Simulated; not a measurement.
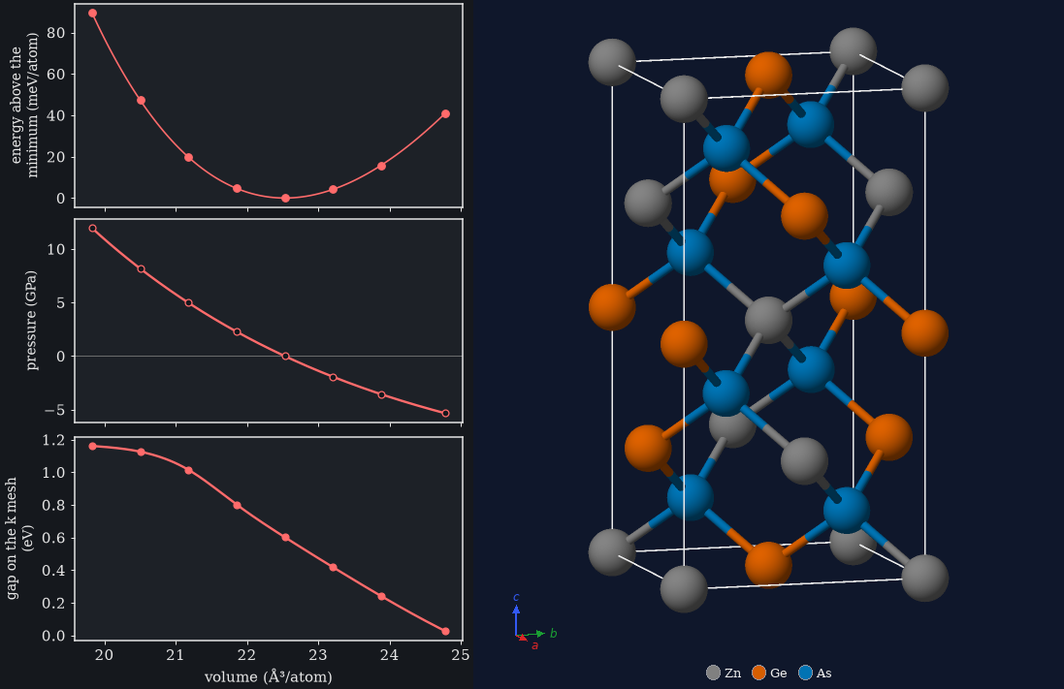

Energy above the minimum, pressure and gap on the k mesh against volume for ZnGeAs₂, space group I-42d (No. 122). The conventional cell is drawn beside the plot.

A third-order Birch–Murnaghan fit gives V0 = 22.53 Å³/atom, B0 = 69.7 GPa and B′ = 4.6. The energy above the minimum is 89.5 meV/atom at volume 19.827 Å³/atom and 41.1 meV/atom at 24.784 Å³/atom; the lowest computed point is at volume 22.531 Å³/atom (0.0 meV/atom), and no other minimum shows. The pressure falls from 11.95 GPa at volume 19.827 Å³/atom to −5.34 GPa at 24.784 Å³/atom, and changes sign near 22.53 Å³/atom. The gap on the k mesh stays open and runs from 1.161 eV at volume 19.827 Å³/atom to 0.026 eV at 24.784 Å³/atom.

Method: third-order Birch-Murnaghan fit to density functional energies at scaled volumes of the given relaxed cell, shape and atoms relaxed at each volume (as far as symmetry leaves them free); energies count from the fitted minimum; plane waves with PAW datasets, Γ-centred k mesh. Level: r2SCAN, no spin polarisation.

```json
{"setting": "wave cutoff", "value": "500 eV"}
{"setting": "k mesh", "value": "8×8×8"}
{"setting": "occupations", "value": "Gaussian"}
{"setting": "smearing width", "value": "0.02 eV"}
```

Cell as given: a = 6.888 Å, b = 6.888 Å, c = 6.888 Å, α = 131.35°, β = 131.35°, γ = 71.25°; 8 atoms.

Caveats: a crossing between the sampled k points may be missed.

Wall-clock times with 8 atoms in the input, where recorded: r2SCAN fixed-volume relaxation (7 runs), 88 s to 1.7 min each; r2SCAN cell relaxation, 99 s. They ran on 2 threads of Intel Xeon 6975P-C (Granite Rapids). Launch command: `dft run input.yaml --threads 2 --pin off --max-ram 5120MiB --backend cpu --events-out ev --progress --plain --runs-dir out`. Each time covers all that its run computed. The hosts were shared, and the program was a development build.
